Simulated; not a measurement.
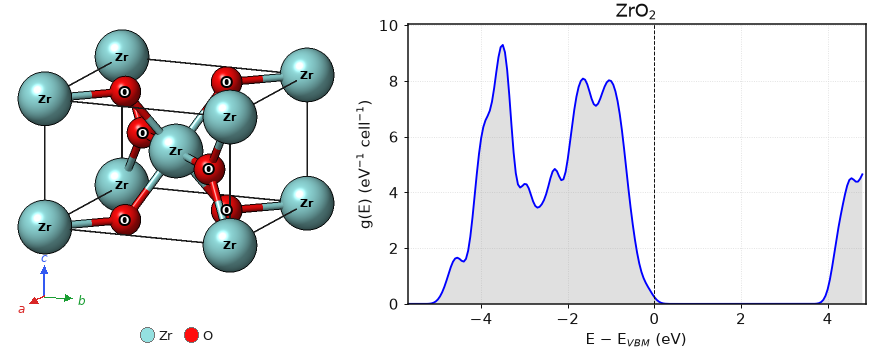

What does this figure show?

Density of states of ZrO2, space group Pnnm, 6 atoms in the cell, uniaxial (x) strain +2.1%, beside the structure. DFT, r2SCAN, plane waves, PAW, no spin polarisation, 6×6×8 k mesh, 500 eV cutoff. Energies are counted from the top of the valence band. The curve is built from the levels of the k mesh with Gaussians 0.3 eV wide, which also blur the band edges.

There is a gap; over the k points computed it is 4.03 eV. The upper group of valence states starts about 4.9 eV under the valence-band top, with a gap beneath it; it holds about 24 electrons a cell.

Cost: the r2SCAN single point behind this (6 atoms in its input) needed 7.2 s on 4 threads of Arm Neoverse V2, with a peak memory of 0.61 GiB. The host was shared, and the program was a development build.
